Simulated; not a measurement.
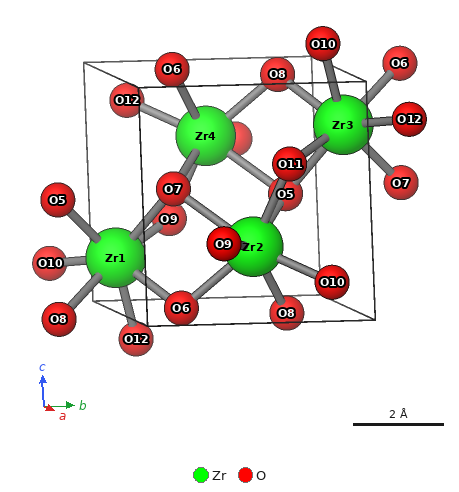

Fig. 1: The input geometry (ball-and-stick view of the cell of the calculation, seen slightly off an axis; bonded neighbours outside the cell are drawn too; atoms are numbered from 1 in the order of the input). Near neighbours in the crystal (not all of them lie inside the picture): Zr has 7 O at 2.05 to 2.27 Å; O has 4 Zr at 2.15 to 2.27 Å; O has 3 Zr at 2.05 to 2.16 Å.

**Run report: ZrO2, band-structure calculation (part 1 of 2)**

The run: band-structure calculation of ZrO2 (P2₁/c, 12 atoms in the cell). Method and program: DFT, HSE06, plane waves, PAW, no spin polarisation (unnamed code).

The structure derives from an entry of the Crystallography Open Database. The geometry comes from this level: r2SCAN. Figures and captions count atoms from 1; the log counts them from 0 in places.

### Input
```yaml
crystal:
  lattice:
    - [5.1536226227, 0.0, -0.0108489553]
    - [0.0, 5.2261595702, 0.0]
    - [-0.8596612619, 0.0, 5.2607762324]
  atoms:
    - { symbol: Zr, position: [0.2761525594, 0.0421206322, 0.2097501884] }
    - { symbol: Zr, position: [0.7238474406, 0.5421206322, 0.2902498116] }
    - { symbol: Zr, position: [0.7238474406, 0.9578793678, 0.7902498116] }
    - { symbol: Zr, position: [0.2761525594, 0.4578793678, 0.7097501884] }
    - { symbol: O, position: [0.4496254385, 0.7572956953, 0.4778719871] }
    - { symbol: O, position: [0.5503745615, 0.2572956953, 0.0221280129] }
    - { symbol: O, position: [0.5503745615, 0.2427043047, 0.5221280129] }
    - { symbol: O, position: [0.4496254385, 0.7427043047, 0.9778719871] }
    - { symbol: O, position: [0.0689805626, 0.3330993571, 0.3444545531] }
    - { symbol: O, position: [0.9310194374, 0.8330993571, 0.1555454469] }
    - { symbol: O, position: [0.9310194374, 0.6669006429, 0.6555454469] }
    - { symbol: O, position: [0.0689805626, 0.1669006429, 0.8444545531] }
kpoints:
  mp_grid: { grid: [4, 4, 4] }
  band_path:
    path:
      - [0.0, 0.0, 0.0]
      - [0.0, 0.5, 0.0]
      - [0.0, 0.5, 0.5]
      - [0.0, 0.0, 0.5]
      - [-0.5, 0.0, 0.5]
      - [-0.5, 0.5, 0.5]
      - [-0.5, 0.5, 0.0]
      - [-0.5, 0.0, 0.0]
      - [-0.5, 0.0, 0.1666666667]
    npoints: 1
hamiltonian:
  xc: hse06
scf:
  occupations: { method: fixed }
  n_extra_bands: 7
output:
  forces: true
  stress: true
  eigenvalues: true
  write_density: true
  write_potential: true
  elf: true
  volumetric_format: npy
```

Machine: 4 threads of Arm Neoverse N1, 24 GiB of memory available, shared host.

Command:
```bash
dft run input.yaml --threads 4 --pin off --max-ram 7372MiB --backend cpu --events-out ev --progress --plain --runs-dir out
```

### Log
```
Warning: output.stress: scf.convergence.dr2_threshold = 1e-7 eV (the SCF's general default) is looser than the 1.2e-9 eV advised for a printed stress (1e-10 eV for each atom of the cell: 12). What an SCF threshold leaves in a stress goes as its square root, and in the free energy as the threshold itself, and one threshold admits the most on a small cell: of the crystals measured, under no hybrid functional and no lock of the moments, on runs that ended without the residual-converged pass, on stresses that held no estimate of that error, the worst erred by over 100 MPa in a component at 1e-7 eV an atom and by under 5 at 1e-10. Set scf.convergence.dr2_threshold to 1.2e-9 eV or tighter. The threshold is an SCF's pass mark: one that does not reach it within its budget of iterations ends unconverged, or closes short of it on a stop that the run arms, and scf.convergence.dr2_threshold's page says what that costs each kind of run
Warning: output.stress: scf.exx.energy_threshold = 1e-6 eV is looser than the 1.2e-7 eV advised for a stress under a hybrid functional (1e-8 eV for each atom of the cell: 12). Every SCF of the exchange loop can meet its threshold on dr2 while the loop round them stops early: no threshold on dr2 bounds what that leaves in the stress. Set scf.exx.energy_threshold to 1.2e-7 eV or tighter. The threshold is the loop's pass mark: a loop that does not reach it within its budget of cycles ends unconverged, and scf.exx.energy_threshold's page has the law
scf.n_extra_bands = 7 over 48 filled bands (N_el = 96.0): the run solves 55 bands
Engine: dft, aarch64-unknown-linux-gnu
Pseudopotentials: kind: paw
Pseudopotential: Zr, paw, valence charge 12, recommended cutoff 420 eV (normal), Zr.paw
Pseudopotential: O, paw, valence charge 6, recommended cutoff 420 eV (normal), O.paw
Functional definition: HSE06
  parameter a = 0.25
  parameter omega = 0.11/bohr
  exchange = pbe_x - a*pbe_x_sr(omega) + a*exact_x_sr(omega)
  correlation = pbe_c
davidson cushion auto → on  (no smearing: the cushion is to keep the highest requested band from converging to the state above it; pin scf.eigensolver.cushion to override)
Crystal: 12 atoms, lattice volume = 141.643 Å³
Basis set: ecut = 420 eV, 2767 PW (Γ), exchange–correlation on 72×72×72 points (8 copies of the dense FFT grid, shifted against one another)
Bands: 55, of which v1, the nominal top of the filled ones, is band 48 counted from 1 (47 counted from 0)
Symmetry: 4 space group operations
Space group: P21/c (ITA 14), of the structure as read, at distance tolerance 5.2e-5 Å
k-points: 30 of 64
Non-local potential: Zr, projectors of the file, l = 0: 3, l = 1: 2, l = 2: 2, l = 3: 2
Non-local potential: O, projectors of the file, l = 0: 2, l = 1: 2, l = 2: 1
PAW form: soft (Blöchl's): semilocal exchange-correlation on the pseudo side does not see the compensation charge
PAW frozen core: Zr, regenerated for the run's functional, and the local potential with it (the file was generated under x = pbe(κ = 0.804, μ = 0.2195149727645171), c = pbe(β = 0.06672455060314922))
PAW frozen core: O, regenerated for the run's functional, and the local potential with it (the file was generated under x = pbe(κ = 0.804, μ = 0.2195149727645171), c = pbe(β = 0.06672455060314922))
PAW one-centre angular grid: Zr, 590 points (default); XC on 64 Gauss nodes
PAW one-centre angular grid: O, 110 points (default); XC on 96 Gauss nodes
Initial density: superposition of atomic densities (neutral atoms: chi_scale 0, normalization atom), corrected by the library's trained network
Initial wavefunctions: pseudopotential atomic-orbital guess
Functional: x = pbe(κ = 0.804, μ = 0.2195149727645171), c = pbe(β = 0.06672455060314922), warm-up for x = pbe(κ = 0.804, μ = 0.2195149727645171) + 0.25 (exact − pbe) at short range (hse, ω = 0.20786987370883472 Å⁻¹), c = pbe(β = 0.06672455060314922); HSE06 as pw.x's `hse` composes it (authors' and Libxc's form: `xc: wpbeh`)
SCF iter   1: F=—  HF=-21296.102375 eV  |F-HF|=—  |Δ(HF+E_count)|=         —  Δρ=3.53e-3  dr2=5.59e-3  ethr=1.77e-3  ⟨swp⟩=5.4  Hψ=7673  notcnv=0
preconditioner: auto → none  [insulator: Δε(μ)=3.677 eV  Ē_g=16.094 eV  n_scr=34 (ndim 8)  ℏωp=29.3 eV  f_vac=0.029]
SCF iter   2: F=—  HF=-21296.110524 eV  |F-HF|=—  |Δ(HF+E_count)|=   8.15e-3  Δρ=2.25e-3  dr2=3.85e-3  ethr=5.83e-6  ⟨swp⟩=5.1  Hψ=6522  notcnv=0
SCF iter   3: F=—  HF=-21296.110750 eV  |F-HF|=—  |Δ(HF+E_count)|=   2.26e-4  Δρ=1.30e-3  dr2=1.57e-3  ethr=4.01e-6  ⟨swp⟩=4.0  Hψ=4773  notcnv=0
iter 4 solved again at ethr=1.48e-7 eV; its pass at ethr=1.64e-6 eV (dr2=1.42e-4 eV) is discarded
SCF iter   4: F=-21296.110753 eV  HF=-21296.110827 eV  |F-HF|=7.45e-5  |Δ(HF+E_count)|=   7.71e-5  Δρ=4.07e-4  dr2=1.42e-4  ethr=1.48e-7  ⟨swp⟩=2.4  Hψ=7814  notcnv=0
SCF 1 stopped early in 4 iterations: F = -21296.110753 eV  dr2 = 1.42e-4
  greatest PAW one-centre occupation: 0.995 electrons in one spin orbital (limit 2), on the Zr atom at site 3 (counted from 0), in its partial waves of l = 0
Initial density: handed on by an earlier stage of this run
Initial wavefunctions: those handed on with the density
Functional: x = pbe(κ = 0.804, μ = 0.2195149727645171) + 0.25 (exact − pbe) at short range (hse, ω = 0.20786987370883472 Å⁻¹), c = pbe(β = 0.06672455060314922); HSE06 as pw.x's `hse` composes it (authors' and Libxc's form: `xc: wpbeh`)
Exchange kernel: α = 0.2500, screened, ω = 0.2079 Å⁻¹, Wigner–Seitz truncation, v(0) = 1045.9722 eV·Å³, q-mesh 4×4×4, nearest image of the exchange supercell L = 20.61 Å, pair-density grid 30×30×30, without the augmentation charges, whose exchange is taken in its separable form by FFT convolution over the k-point mesh (sized by the pseudopotential files, 36×36×36 at the most), smooth part of the exact exchange by density-matrix convolution
Frozen-core exchange: fock
SCF iter   1: F=—  HF=-21304.801156 eV  |F-HF|=—  |Δ(HF+E_count)|=         —  Δρ=1.33e-2  dr2=4.02e-1  ethr=1.48e-6  ⟨swp⟩=7.3  Hψ=9171  notcnv=0
preconditioner: auto → none  [insulator: Δε(μ)=5.537 eV  Ē_g=18.673 eV  n_scr=34 (ndim 8)  ℏωp=29.3 eV  f_vac=0.028]
SCF iter   2: F=—  HF=-21304.688196 eV  |F-HF|=—  |Δ(HF+E_count)|=   1.13e-1  Δρ=1.03e-2  dr2=7.97e-2  ethr=1.48e-6  ⟨swp⟩=6.0  Hψ=7977  notcnv=0
SCF iter   3: F=—  HF=-21304.726413 eV  |F-HF|=—  |Δ(HF+E_count)|=   3.82e-2  Δρ=3.82e-3  dr2=1.58e-2  ethr=1.48e-6  ⟨swp⟩=5.0  Hψ=6385  notcnv=0
SCF iter   4: F=—  HF=-21304.720610 eV  |F-HF|=—  |Δ(HF+E_count)|=   5.80e-3  Δρ=1.59e-3  dr2=2.32e-3  ethr=1.48e-6  ⟨swp⟩=4.0  Hψ=5642  notcnv=0
SCF iter   5: F=—  HF=-21304.719996 eV  |F-HF|=—  |Δ(HF+E_count)|=   6.13e-4  Δρ=2.01e-4  dr2=7.37e-4  ethr=1.48e-6  ⟨swp⟩=3.0  Hψ=3889  notcnv=0
SCF iter   6: F=—  HF=-21304.727869 eV  |F-HF|=—  |Δ(HF+E_count)|=   7.87e-3  Δρ=1.57e-3  dr2=3.29e-3  ethr=2.59e-8  ⟨swp⟩=5.0  Hψ=7498  notcnv=0
SCF iter   7: F=—  HF=-21304.726875 eV  |F-HF|=—  |Δ(HF+E_count)|=   9.94e-4  Δρ=1.35e-4  dr2=3.46e-5  ethr=2.59e-8  ⟨swp⟩=5.0  Hψ=7350  notcnv=0
SCF iter   8: F=-21304.726867 eV  HF=-21304.726869 eV  |F-HF|=1.74e-6  |Δ(HF+E_count)|=   6.02e-6  Δρ=4.34e-5  dr2=1.28e-5  ethr=2.53e-8  ⟨swp⟩=3.6  Hψ=4644  notcnv=0
SCF 2 stopped early in 8 iterations: F = -21304.726867 eV  dr2 = 1.28e-5
  Residual-converged pass: ⟨swp⟩=4.0  Hψ=5176  notcnv=0  max |occ|·‖R‖ = 6.5e-6 eV (tolerance 6.7e-6 eV)  dr2=1.28e-5  dr2_onsite=1.55e-7  max |Δocc| = 0.0e0
  greatest PAW one-centre occupation: 0.993 electrons in one spin orbital (limit 2), on the Zr atom at site 3 (counted from 0), in its partial waves of l = 0
hybrid outer 1: dexx = +7.447e-2 eV, tail = 1.15e-4 eV
Exchange kernel: α = 0.2500, screened, ω = 0.2079 Å⁻¹, Wigner–Seitz truncation, v(0) = 1045.9722 eV·Å³, q-mesh 4×4×4, nearest image of the exchange supercell L = 20.61 Å, pair-density grid 30×30×30, without the augmentation charges, whose exchange is taken in its separable form by FFT convolution over the k-point mesh (sized by the pseudopotential files, 36×36×36 at the most), smooth part of the exact exchange by density-matrix convolution
Frozen-core exchange: fock
SCF iter   1: F=—  HF=-21304.726660 eV  |F-HF|=—  |Δ(HF+E_count)|=         —  Δρ=1.89e-4  dr2=5.11e-5  ethr=5.98e-7  ⟨swp⟩=3.4  Hψ=4015  notcnv=0
preconditioner: auto → none  [insulator: Δε(μ)=5.211 eV  Ē_g=18.536 eV  n_scr=34 (ndim 8)  ℏωp=29.3 eV  f_vac=0.031]
SCF iter   2: F=—  HF=-21304.726645 eV  |F-HF|=—  |Δ(HF+E_count)|=   1.57e-5  Δρ=2.54e-5  dr2=1.13e-6  ethr=5.19e-8  ⟨swp⟩=3.2  Hψ=4548  notcnv=0
SCF iter   3: F=—  HF=-21304.726650 eV  |F-HF|=—  |Δ(HF+E_count)|=   5.62e-6  Δρ=3.10e-5  dr2=1.31e-6  ethr=4.31e-10  ⟨swp⟩=5.9  Hψ=5781  notcnv=0
SCF iter   4: F=—  HF=-21304.726650 eV  |F-HF|=—  |Δ(HF+E_count)|=   3.78e-7  Δρ=5.30e-6  dr2=4.61e-8  ethr=4.31e-10  ⟨swp⟩=4.0  Hψ=5286  notcnv=0
SCF iter   5: F=—  HF=-21304.726650 eV  |F-HF|=—  |Δ(HF+E_count)|=   1.38e-7  Δρ=2.92e-6  dr2=5.33e-9  ethr=3.28e-11  ⟨swp⟩=5.3  Hψ=5031  notcnv=0  defer=103
SCF iter   6: F=-21304.726650 eV  HF=-21304.726650 eV  |F-HF|=1.93e-10  |Δ(HF+E_count)|=   1.60e-9  Δρ=8.86e-7  dr2=1.57e-9  ethr=4.19e-12  ⟨swp⟩=3.8  Hψ=3971  notcnv=0  defer=3
SCF 3 converged in 6 iterations: F = -21304.726650 eV  dr2 = 1.57e-9
  Residual-converged pass: ⟨swp⟩=3.0  Hψ=4117  notcnv=0  max |occ|·‖R‖ = 1.1e-6 eV (tolerance 1.1e-6 eV)  dr2=1.64e-9  dr2_onsite=6.45e-11  max |Δocc| = 0.0e0
```

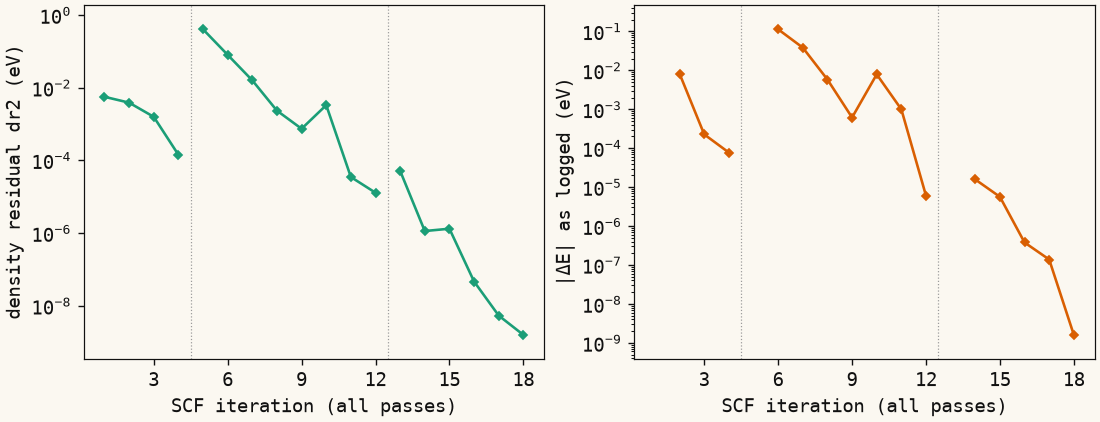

Fig. 2: Convergence of the self-consistent field: density residual dr2 and size of the energy change against the SCF iteration. The run starts with a semilocal functional; after that each stretch between dotted lines is one SCF of the hybrid functional between two exact rebuilds of the exchange operator by the outer loop. Early passes are stopped at a loose threshold. The passes take 4, 8 and 6 iterations.

```
hybrid outer 2: dexx = +6.859e-6 eV, tail = 2.39e-8 eV, Δε = 2.36e-3 eV (about 3.54e-5 eV left of the loop's levels), ΔF = 3.67e-3 eV/Å (tail 3.41e-4)
NSCF: frozen V_eff on 9 k-points
hybrid SCF converged: 2 outer / 14 inner (+4 warm-up), last move |dexx| = 6.86e-6 eV, tail = 2.39e-8 eV
Stability not checked: this state was not tested for a lower state beside it, because the functional holds exact exchange (a hybrid, or Hartree-Fock), whose exchange loop this test does not read (fock_operator; see scf.lower_state_search)
Free energy (F): -21304.726650 eV
Frozen-core exchange: fock
Harris-Foulkes:  -21304.726650 eV  (|F-HF|=1.93e-10)
Internal energy: -21304.726650 eV  (E = F + TS)
E sigma→0 (E₀):  -21304.726650 eV
Fermi energy:    9.380430 eV
--- Per-component energies (eV) ---
  E_band       = -562.598374
  E_kinetic    = 2754.030044
  E_local      = -5085.510586  (includes V_loc(G=0)·N_el)
  E_nonlocal   = 670.614633
  E_hartree    = 1707.321705
  E_xc         = -999.715986
  E_vxc        = -1216.694542  (∫ρ·V_xc dr)
  E_exx        = -283.296613  (= α·E_x^exact, valence–valence)
  E_paw        = -13047.274733  (= ΣΔE_a)
  E_vpaw       = -533.108610  (= ΣTr[D̂ρ^β])
  E_aug_tail   = 0.019749  (compensation charges beyond the density's cutoff)
  E_ewald      = -7019.125187
  E_core_change = -1.789676  (= ΣΔE_core)
  E_smearing   = -0.000000  (= −TS)
  E_closure    = -0.000001  (closes the sum)
  Σ components = -21304.726650   (vs F -21304.726650, Δ=0.00e0)
--- Forces (eV/Å), atoms counted from 1 ---
  atom   1  Zr    -0.12537177     0.03140589    -0.09225368
  atom   2  Zr     0.12537177     0.03140589     0.09225368
  atom   3  Zr     0.12537177    -0.03140589     0.09225368
  atom   4  Zr    -0.12537177    -0.03140589    -0.09225368
  atom   5  O      0.09621432     0.00976432    -0.00630262
  atom   6  O     -0.09621432     0.00976432     0.00630262
  atom   7  O     -0.09621432    -0.00976432     0.00630262
  atom   8  O      0.09621432    -0.00976432    -0.00630262
  atom   9  O      0.03316875     0.00219877     0.07241371
  atom  10  O     -0.03316875     0.00219877    -0.07241371
  atom  11  O     -0.03316875    -0.00219877    -0.07241371
  atom  12  O      0.03316875    -0.00219877     0.07241371
  max |Σ_I F_I| component: 1.39e-17 eV/Å
--- Stress (GPa, compression-positive) ---
       -2.505089       0.000000      -0.332158
        0.000000      -2.542707       0.000000
       -0.332158       0.000000      -2.514241
  P = ⅓ Tr σ = -2.5207 GPa (-25.207 kbar)
--- Band table (eV; the first three rows and the last of 30) ---
  k-point 0: bands = ["-40.9863", "-40.9187", "-40.9110", "-40.9097", "-18.3468", "-18.2847", "-18.2689", "-17.8803", "-17.7793", "-17.7074", "-17.6374", "-17.6046", "-17.5596", "-17.5229", "-17.4806", "-17.3846", "-9.8606", "-8.8226", "-8.6340", "-8.5233", "-7.9505", "-7.8238", "-7.5836", "-7.4585", "4.0199", "4.0336", "4.5273", "4.6535", "4.6629", "5.0903", "5.9022", "6.0640", "6.3620", "6.5532", "6.6790", "6.7280", "7.3665", "7.4337", "7.4827", "7.4834", "7.6809", "8.1325", "8.1829", "8.4963", "8.7456", "8.8319", "9.1623", "9.3804", "14.9891", "15.4005", "15.6760", "16.0161", "16.0628", "16.4762", "16.6356"]
```

Time and hardware: the HSE06 single point behind this (12 atoms in its input) took 7.7 min of wall time on 4 threads of Arm Neoverse N1. The machine was shared, so the time is rough. The unnamed code was a development build.
